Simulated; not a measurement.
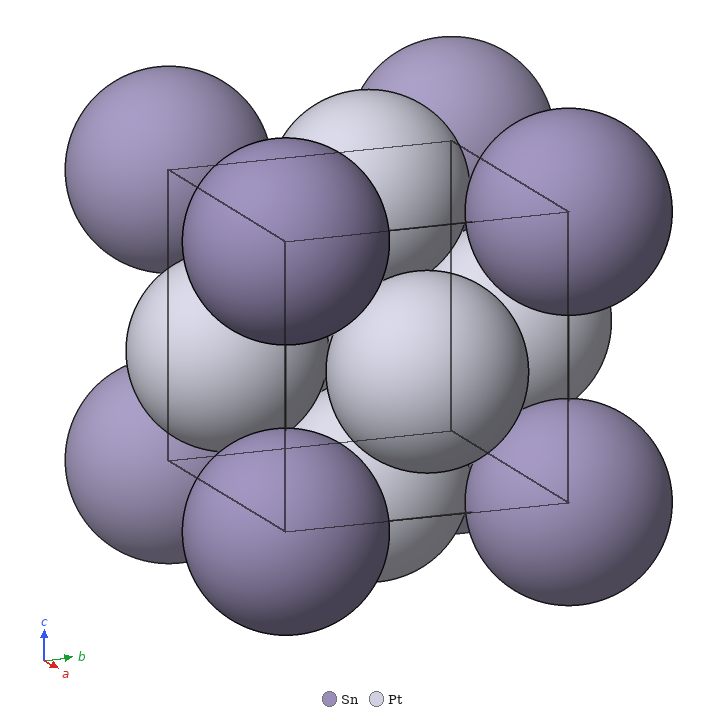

Space-filling drawing of the structure, looking slightly off an axis. The edges of the unit cell are marked.

- The compound is SnPt₃.
- Strictly the space group is P4/mmm (No. 123, within 0.01 Å). It is a distorted form of a primitive cubic structure, space group Pm-3m (No. 221) within 0.25 Å: Cu₃Au (L1₂) type.
- The cell has 4 atoms, namely 1 Sn, 3 Pt.
- Around each Sn lie twelve Pt in a cuboctahedral arrangement. Each Pt has eight Pt and four Sn in a cuboctahedral arrangement.

It goes back to a structure as deposited in the Crystallography Open Database. The cell was then strained or its atoms displaced on purpose. A calculation with the program used it as input.

At this level of theory the run's own cell isn't at rest (stretched, at -12 GPa), so its distances can differ from those at equilibrium, the more so the softer the solid.

Timing: the run behind this (4 atoms in its input) took 25 s (wall time) on one thread of Arm Neoverse V2, with a peak memory of 0.82 GiB. The host was shared, and the program was a development build.
